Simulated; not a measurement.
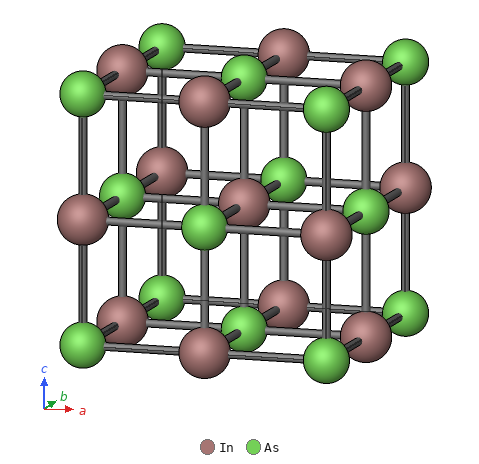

This ball-and-stick model is shown slightly off an axis. Lines trace the edges of the conventional unit cell. Cell: a = 5.75 Å, b = 5.75 Å, c = 5.75 Å, α = 90.00°, β = 90.00°, γ = 90.00°.

The model was built from a structure listed in the Materials Project. Earlier steps of the study may have refined or changed the cell and positions. The program was used for an electronic-structure calculation on it.

> What can be read from this drawing?

The material is InAs. Symmetry: Fm-3m (No. 225), face-centred cubic lattice. This arrangement goes by the name rock salt (NaCl type). Cell content: 4 In, 4 As, that is 4 formula units. Each In atom has six As in an octahedral arrangement at about 2.9 Å around it. Each As atom has six In in an octahedral arrangement at about 2.9 Å around it. The bonds build a three-dimensional framework.

The numbers come from DFT PBE, scalar-relativistic, plane waves, PAW, using E_cut = 420 eV, k-points about 0.12 Å⁻¹ apart, Gaussian smearing of 0.1 eV, no spin polarisation.

> Is it conducting or gapped at this level?

No gap: in this calculation bands cross the Fermi level.

> What are the atomic charges by Bader's partition?

In +0.70 e; As -0.70 e.

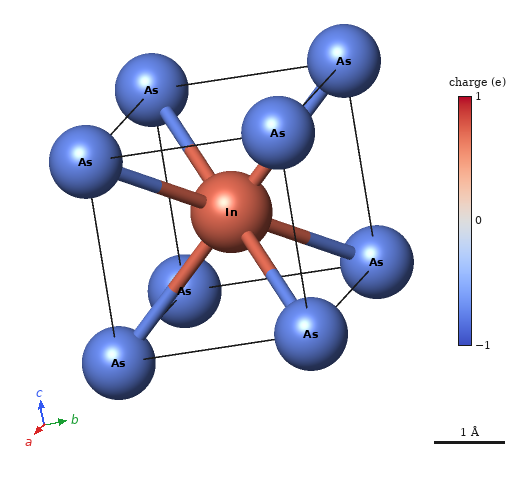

The atoms coloured by those charges. The run's cell of 2 atoms is drawn, so axes and origin can differ from the first picture.

> Is the structure in equilibrium?

Yes. All forces vanish to within 0.01 eV/Å. The pressure is 0.0 GPa, close to zero.

Time and hardware: the PBE single point behind this (2 atoms in its input) took 25 s on one thread of Arm Neoverse V2, with a peak memory of 0.42 GiB. The command was `dft run input.yaml --threads 1 --pin off --max-ram 2560MiB --backend cpu --events-out ev --progress --plain --runs-dir out`. The host was shared, and the program was a development build.
